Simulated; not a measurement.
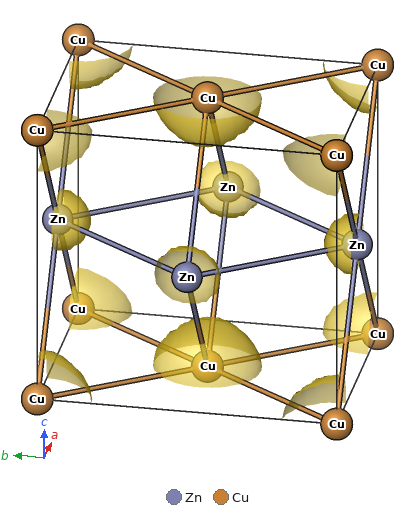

Figure. ZnCu. Density of the Kohn–Sham states from −6.8 to −3.4 eV about the Fermi level (the middle third of the occupied valence band), scaled to one electron a cell: yellow surface at 0.08 1/Å³, in the conventional cell seen at an oblique angle.

Space group Cmmm. The cell comes from a database of computed structures, not from a measurement.

The calculation used DFT PBE, scalar-relativistic, plane waves, PAW.

The plotted fields are those of the smooth pseudo-waves, so they aren't physical inside the PAW spheres.

```
Zn Cu
1.0
     2.97608    0.00000    0.00000
     0.00000    4.24256    0.00000
     0.00000    0.00000    4.14075
Zn Cu
2 2
Direct
  0.00000 0.50000 0.50000
  0.50000 0.00000 0.50000
  0.00000 0.00000 0.00000
  0.50000 0.50000 0.00000
```

> Which atoms and orbitals make up these states?

Projected on a minimal set of atomic orbitals (Löwdin), they are Cu 3d (65 %), Cu 4s (10 %) and Zn 4s (10 %).
- In space (atomic cells sized by Bader volumes) the density divides as Cu about 70 % and Zn about 30 %.
- Little of the density lies between the atoms' surroundings.

Cost of the run: 15 s on 1 thread of Arm Neoverse N1 (shared host), peak memory 0.42 GiB.
